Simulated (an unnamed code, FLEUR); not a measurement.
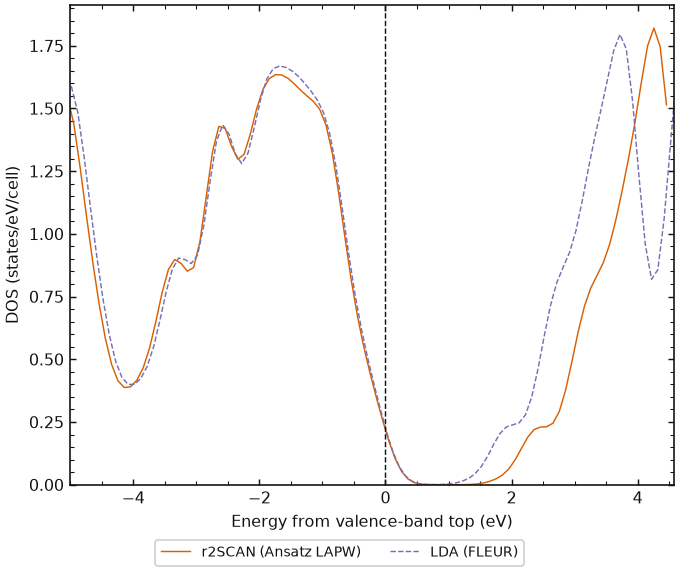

Total densities of states of zincblende AlP, space group F-43m (No. 216), 2 atoms in the primitive cell (cubic a = 5.451 Å), by two methods on the same cell. The DOS curves are built from the levels of the k mesh with Gaussians 0.55 eV wide, which also blur the band edges; ripples of that width can come from the mesh. Each is counted from its own valence-band top.

Q: How do the methods compare?

A: r2SCAN (unnamed-code LAPW) gives a gap of 1.90 eV and LDA (FLEUR) gives a gap of 1.44 eV.

Settings. r2SCAN (unnamed-code LAPW): all-electron LAPW, no spin polarisation, no spin-orbit coupling, 8×8×8 k mesh, Fermi-Dirac smearing of 0.05 eV (unnamed code). LDA (FLEUR): all-electron, no spin polarisation, no spin-orbit coupling, 8×8×8 k mesh, Fermi-Dirac smearing of 0.05 eV (FLEUR).

Gaps are the smallest over all k points computed. The two runs differ in program as well. LDA, GGA and most meta-GGA functionals understate gaps.

Wall times with 2 atoms in the input: r2SCAN band structure in the unnamed code, 11 s on one thread of Arm Neoverse V1. The hosts were shared, and the unnamed code was a development build.
